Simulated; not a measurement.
# BaIn2: the cost of one run

Computed with an electronic-structure code (DFT PBE, scalar-relativistic, plane waves, PAW, unless a step's input says otherwise).

## 1. The system as given

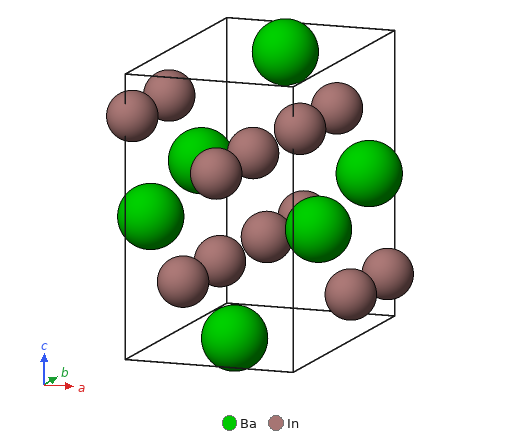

Start, viewed slightly off an axis; barium green, indium brown. The cell drawn here is the conventional one.

Structure file:

```
CELL_PARAMETERS angstrom
-2.64700 4.31618 4.31637
2.64700 -4.31618 4.31637
2.64700 4.31618 -4.31637
ATOMIC_POSITIONS crystal
Ba 0.70172 0.45172 0.25000
Ba 0.29828 0.54828 0.75000
In 0.72897 0.16052 0.56845
In 0.27103 0.83948 0.43155
In 0.09206 0.16052 0.93155
In 0.90794 0.83948 0.06845
```

The structure comes from the Materials Project (structure only).

## 2. Reference: the cell as listed

input.yaml reads:

```yaml
crystal:
  lattice:
    - [-2.6469951082, 4.3161760975, 4.3163716675]
    - [2.6469951082, -4.3161760975, 4.3163716675]
    - [2.6469951082, 4.3161760975, -4.3163716675]
  atoms:
    - { symbol: Ba, position: [0.70172042, 0.45172042, 0.25] }
    - { symbol: Ba, position: [0.29827958, 0.54827958, 0.75] }
    - { symbol: In, position: [0.72896665, 0.16051534, 0.56845131] }
    - { symbol: In, position: [0.27103335, 0.83948466, 0.43154869] }
    - { symbol: In, position: [0.09206404, 0.16051534, 0.93154869] }
    - { symbol: In, position: [0.90793596, 0.83948466, 0.06845131] }
basis:
  ecutwfc: 420
kpoints:
  mp_grid: { grid: [8, 8, 8] }
hamiltonian:
  xc: pbe
scf:
  occupations: { method: gaussian, width: 0.1 }
output:
  forces: true
  stress: true
  eigenvalues: true
  populations: true
```

Q: Estimate wall time and peak memory on 1 thread of an Arm CPU, shared host.

About 55 s, with a peak of 0.78 GiB.
